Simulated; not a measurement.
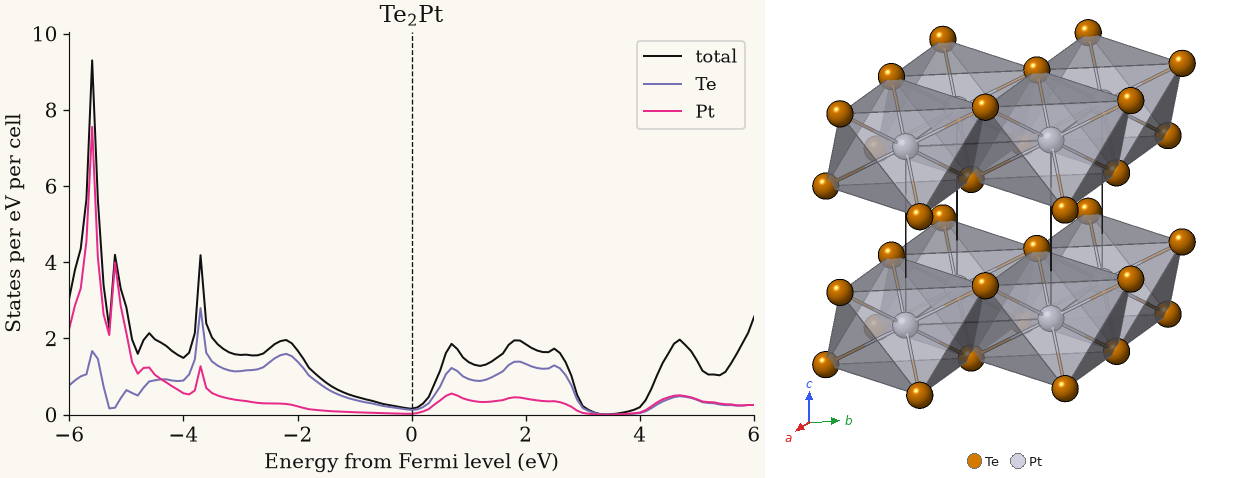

Density of states, beside the structure. Energies are counted from the Fermi level. The partial curves are projected on Löwdin-orthogonalised atomic shells.

Calculation on Te₂Pt, space group P-3m1 (No. 164), 3 atoms in the cell, Te2Pt type.

Level of theory: DFT HSE06 form with exact-exchange fraction 0.35, screening 0.1 1/A, scalar-relativistic, plane waves, PAW, no spin polarisation, 6×6×4 k mesh, Gaussian smearing of 0.05 eV.

### Metal or insulator, and how many states lie at the Fermi level?

It is a metal. The density of states at the Fermi level isn't well fixed here: it changes fast, and within 0.3 eV it runs from 0.15 to 0.46 per eV and cell.

### What carries the states at the Fermi level?

By projected weight, the states within 0.3 eV of the Fermi level are Te (80 %) and Pt (20 %).

### Where is the tallest peak in the window, and which states make it?

The tallest peak in the window is at −5.6 eV; by projected weight it is Pt (80 %) and Te (20 %).

The atoms aren't at rest in this cell (largest force 0.7 eV/Å), so the relaxed material can differ. Spin-orbit coupling is left out, which matters for Pt.

Cost: the run behind this (3 atoms in its input) needed 93 s (wall time) on 4 threads of Arm Neoverse V1, with a peak memory of 2.1 GiB. Launch command: `dft run input.yaml --threads 4 --pin off --max-ram 8192MiB --backend cpu --events-out ev --progress --plain --runs-dir out`. The host was shared, so the time is rough. The program was a development build.
